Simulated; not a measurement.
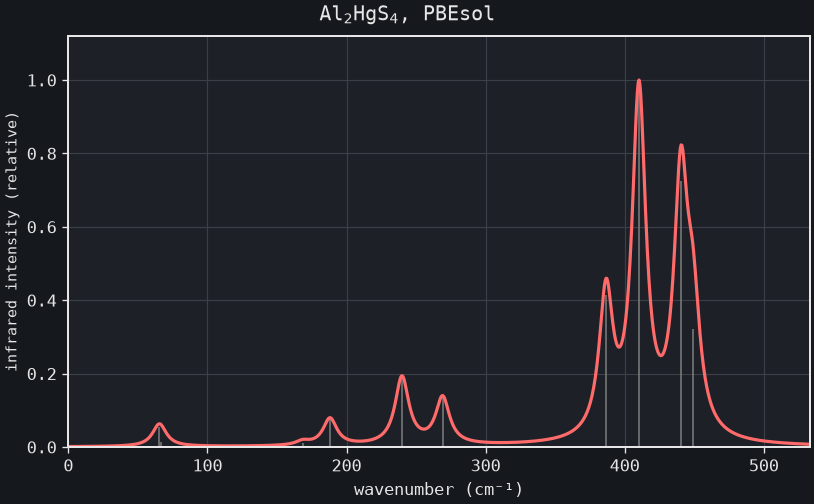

The picture above shows the infrared spectrum of the zone-centre phonons for Al₂HgS₄, space group I-4 (No. 82). Lines are broadened by Lorentzians of 12 cm⁻¹ full width; the spectrum is scaled to its strongest line. These are zero-field (TO) frequencies; inactive modes don't show.

Structure:
```yaml
crystal:
  lattice:
    - [-2.75456, 2.75456, 5.10086]
    - [2.75456, -2.75456, 5.10086]
    - [2.75456, 2.75456, -5.10086]
  atoms:
    - { symbol: Al, position: [0.25000, 0.75000, 0.50000] }
    - { symbol: Al, position: [0.50000, 0.50000, 0.00000] }
    - { symbol: Hg, position: [0.00000, 0.00000, 0.00000] }
    - { symbol: S, position: [0.13487, 0.59156, 0.00117] }
    - { symbol: S, position: [0.59039, 0.13370, 0.99883] }
    - { symbol: S, position: [0.40844, 0.40961, 0.54331] }
    - { symbol: S, position: [0.86630, 0.86513, 0.45669] }
```

Computed with an electronic-structure code: perturbation theory at the zone centre of a relaxed insulator, optical modes (intensities summed over a level), dielectric tensors and Born charges, a negative frequency is imaginary, spin-unpolarised plane waves. Level: PBEsol, no spin-orbit coupling.

- periodic directions: 3
- potentials: PAW
- wave cutoff: 420 eV
- k mesh: 6×6×6

Q: Which are the strongest infrared lines?

A: The strongest infrared line is at 410.2 cm⁻¹, followed by 440.4 (73 % of it), 386.6 (41 % of it) and 449.1 (32 % of it).

The PBEsol phonon run behind this took 8 min of wall time on 2 threads of AMD EPYC 7R13 (Zen 3), with a peak memory of 2.6 GiB. Command: `dft run input.yaml --threads 2 --pin off --max-ram 29491MiB --backend cpu --events-out ev --progress --plain --runs-dir out`. The host was shared, so the time is rough. The program was a development build.
